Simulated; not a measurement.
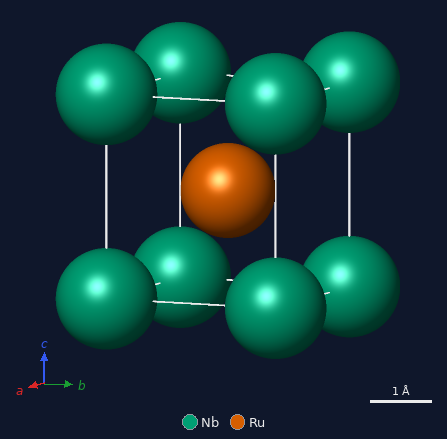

The figure gives a spheres-only picture of the atoms, viewed slightly off an axis. One conventional unit cell is framed, with atoms on its boundary repeated. Cell: a = 3.06 Å, b = 3.06 Å, c = 3.42 Å, α = 90.00°, β = 90.00°, γ = 90.00°.

Provenance: a structure as deposited in the Crystallography Open Database. Earlier steps of the study may have refined or changed the cell and positions. It went into a calculation with the program.

Q: Characterise what is shown.

A: It has the composition NbRu. It takes space group P4/mmm (No. 123) on a primitive tetragonal lattice. Counting shared atoms by their share gives 1 Nb, 1 Ru, or 2 atoms. Nb is linked to eight Ru and four Nb (about 2.8 Å to Ru, 3.1 Å to Nb). The coordination shell of Ru holds eight Nb and four Ru (about 2.8 Å to Nb, 3.1 Å to Ru). Not all metal-metal contacts are counted.

Setup: unnamed code, DFT PBE, scalar-relativistic, plane waves, PAW; plane-wave cutoff 420 eV, the zone sampled with 14×14×12 points, Gaussian smearing of 0.1 eV, no spin polarisation.

Q: Is the electronic structure metallic or gapped?

A: A metal: bands cross the Fermi level.

Q: What net charge does each kind of atom have (Bader)?

A: Nb +1.03 e; Ru -1.03 e.

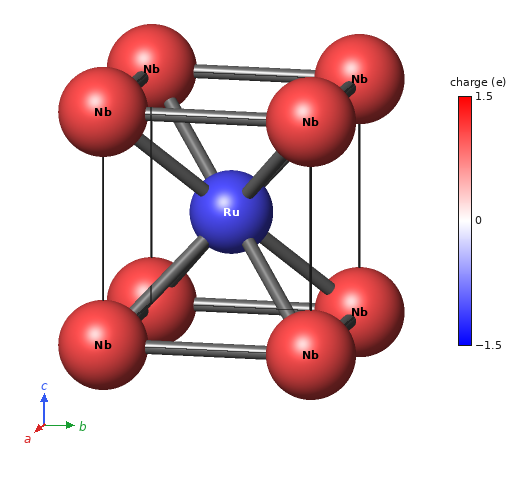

The atoms coloured by those charges. The run's cell of 2 atoms is drawn.

Q: Is this the optimised geometry for these settings?

A: Yes. All forces vanish to within 0.01 eV/Å. The pressure is 0.0 GPa, close to zero.

Time and hardware: the PBE single point behind this (2 atoms in its input) took 24 s (wall time) on one thread (processor not recorded). The program was a development build.
